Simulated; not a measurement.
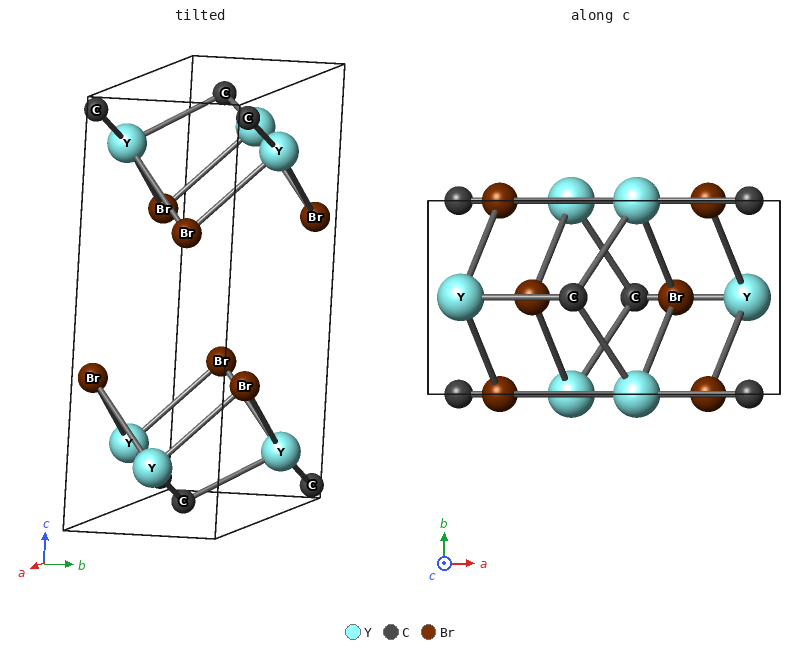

An orthographic ball-and-stick view of the structure, slightly off an axis and along the c axis. Thin lines show the conventional unit cell, with boundary atoms drawn in all their periodic places.

Question: Read off the composition.

Answer: YCBr. The cell holds 4 Y, 4 C, 4 Br, counting shared atoms by their share.

Question: State the lattice type.

Answer: Base-centred monoclinic.

Question: Determine the space group.

Answer: C2/m (No. 12), with Y on 4i, C on 4i and Br on 4i.

Question: How do the bonded atoms link up through the crystal?

Answer: The contacts within bonding distance build YCBr layers parallel to (001).

The starting point was a structure based on an entry of the Materials Project. Earlier steps of the study may have refined or changed the cell and positions. An electronic-structure calculation with the program was run on it.

Cost: the PBE+D3(BJ) single point behind this (6 atoms in its input) took 2.3 s of wall time on 2 threads of Arm Neoverse V2, with a peak memory of 0.42 GiB. The host was shared, and the program was a development build.
